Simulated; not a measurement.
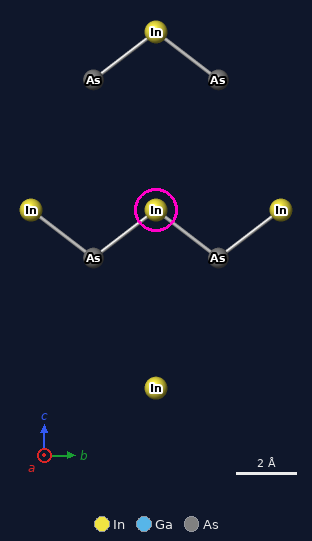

Perfect InGaAs2. Style: ball-and-stick. Shown: the atoms within 6.0 Å of one point, in a slice 4.2 Å thick across the line of sight, along the a axis.

Theory: DFT PBE, scalar-relativistic, plane waves, PAW. Set-up: plane-wave cutoff 420 eV; k-point mesh 3 × 3 × 3; occupations gaussian; smearing width 0.1 eV; no spin polarisation. The cell is small and the k-mesh coarse, so the numbers are rough. The axes drawn are those of the host's conventional cell.

An indium atom is replaced by thallium at the ringed place, in charge state 0. The supercell has 32 sites, and the atoms are relaxed at the host's cell.

> Predict the relaxed surroundings of the defect.

In the host the In atom has 4 As at 2.65 Å; the Tl atom ends with 4 As at 2.70 Å. Of the host's atoms, an arsenic atom moves furthest from its site, by 0.05 Å. Relaxing the atoms from the host's sites lowers the energy by 0.03 eV. At a tolerance of 0.02 Å the relaxed supercell has space group I-42m.

The relaxed defect, seen from the same direction:

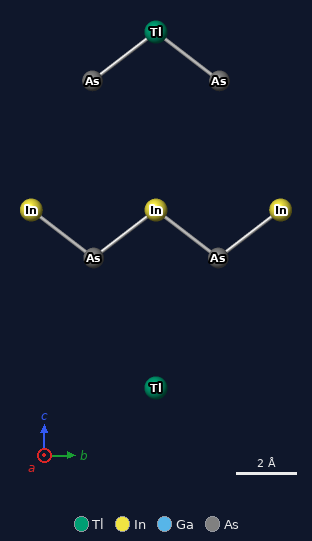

Wall times with 32 atoms in the input, where recorded: PBE single point, 57 s on 4 threads of Intel Xeon Platinum 8259CL (Skylake/Cascade Lake); PBE relaxation, 2 min on 4 threads of Intel Xeon 6975P-C (Granite Rapids). The times give a sense of scale, and aren't a controlled comparison. The machines were shared, and the program was a development build.
